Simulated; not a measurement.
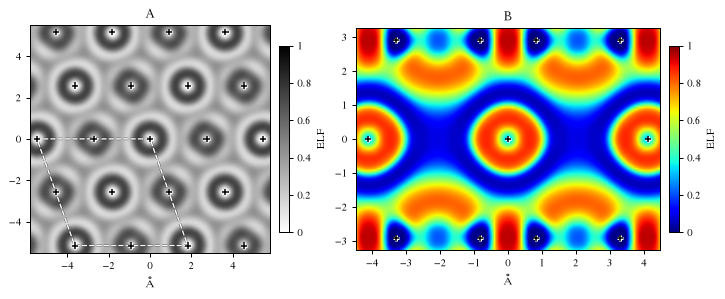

The electron localisation function of 2 systems, each on a plane through atoms (crosses mark nuclei in the plane).

Method: DFT r2SCAN, scalar-relativistic, plane waves, PAW.

System 1: YB$_{6}$, the (110) plane of the conventional cell. Space group Pm-3m; changed on purpose from its base cell (volume × 1.03, shape and atoms relaxed); computed pressure about −5 GPa in this cell; computed without spin polarisation.

System 2: TaRu, the (010) plane of the calculation cell. Space group Pm-3m; computed without spin polarisation.

```xyz
8
Lattice="-3.1549 3.1549 3.1549 3.1549 -3.1549 3.1549 3.1549 3.1549 -3.1549" Properties=species:S:1:pos:R:3 pbc="T T T"
Ta    1.5774    1.5774    1.5774
Ta    1.5774    1.5774   -1.5774
Ta    1.5774   -1.5774    1.5774
Ta   -1.5774    1.5774    1.5774
Ru    0.0000    0.0000    3.1549
Ru    0.0000    0.0000    0.0000
Ru    3.1549    0.0000    0.0000
Ru    0.0000    3.1549    0.0000
```

### Match each panel to its system.

Panel A is system 2, TaRu: the plane holds Ta and Ru. Ta–Ru (2.73 Å): the ELF is about 0.30 at the midpoint (no shared electron pair shows on this line). Panel B is system 1, YB$_{6}$: the plane holds Y and B. B–B (1.65 Å): the ELF peaks at about 0.95 between the atoms.

Wall-clock times: r2SCAN relaxation (7 atoms), 23 s on 2 threads of Arm Neoverse V1; r2SCAN single point (8 atoms), 60 s on 2 threads of Arm Neoverse V2. Launch command: `dft run input.yaml --threads 2 --pin off --max-ram 5120MiB --backend cpu --events-out ev --progress --plain --runs-dir out`. Each time covers all that its run computed. The hosts were shared, and the program was a development build.
